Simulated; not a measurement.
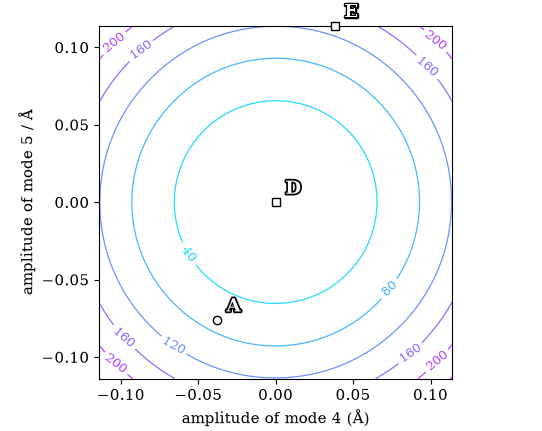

SiC (P6_3mc, No. 186; 8 atoms in the cell). The energy is mapped over two normal modes frozen in (zone-centre modes of the 8-atom cell of this scan, which folds in the wave vector (0, 1/2, 0) of the primitive cell). The first coordinate is: amplitude of mode 4 (257 cm⁻¹), largest displacement; the second: amplitude of mode 5 (257 cm⁻¹), largest displacement. Nothing is relaxed (the cell and all other modes fixed). Grid: 7 × 7 points; 25 points were computed and 24 follow by symmetry. Points are written as (first, second). All energies are given in meV per cell relative to the lowest grid point. Theory: DFT PBE, scalar-relativistic, plane waves, PAW. Settings: cutoff 520 eV, k-mesh 10×6×6 in the order of the run's cell vectors, gaussian smearing 0.05 eV, no spin polarisation.

In the figure: contour lines labelled in meV, lettered points. Between grid points the surface is interpolated.

### What kind of point is each of A, D: minimum, saddle, maximum or slope?

A: on a slope; D: minimum. (In these two coordinates alone; a stationary point may lie a little off the grid point.)

### Rank the lettered points by energy, lowest first.

D (0 meV), A (67 meV), E (134 meV).

PAW datasets: the set soft_1.

Timing: the run behind this (8 atoms in its input) took 14 min on 2 threads of Arm Neoverse N1. The command was `dft run input.yaml --threads 2 --pin off --max-ram 4096MiB --backend cpu --events-out ev --progress --plain --runs-dir out`. The host was shared, and the program was a development build.
